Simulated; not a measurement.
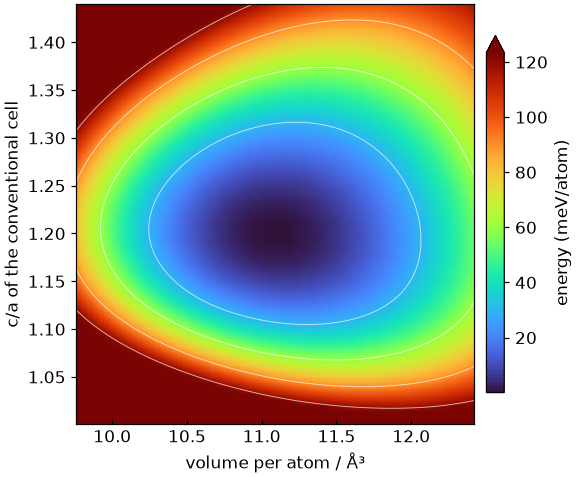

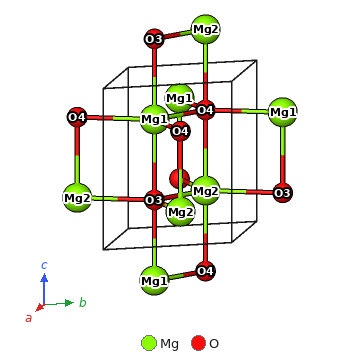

Energy landscape of MgO (P6_3/mmc, No. 194; 4 atoms in the cell). The energy is mapped over volume and the cell's shape. The first coordinate is: volume per atom; the second: c/a of the conventional cell. Nothing is relaxed (symmetry fixes all fractional coordinates). The scan uses a 7 × 7 grid. Points are written as (first, second). Energies are in meV/atom, from the lowest grid point. Theory: DFT PBEsol, scalar-relativistic, plane waves, PAW. Settings: cutoff 520 eV, k-mesh 9×9×6 in the order of the run's cell vectors, gaussian smearing 0.05 eV, no spin polarisation.

The picture shows a smooth colour map with a few white contour lines, one colour for all values above the top of the scale. Between grid points the surface is interpolated. The second picture is the structure at the lowest point

Where are the wells?

Answer. The lowest grid point is at (11.09 Å³, 1.200). It is the only kind of minimum in the scanned range. The highest grid point, (9.76 Å³, 1.001), lies 372 meV/atom above the lowest. Round the minimum the two coordinates are weakly coupled (coupling 0.05 in units of the two stiffnesses). The gap on the k-mesh is 3.3 eV at the lowest point and runs from 2.5 to 3.9 eV over the map.

The whole map (49 points run) took 5.7 min on 1 thread of Arm Neoverse N1, with other jobs on the host.

PAW datasets: the set soft_1.
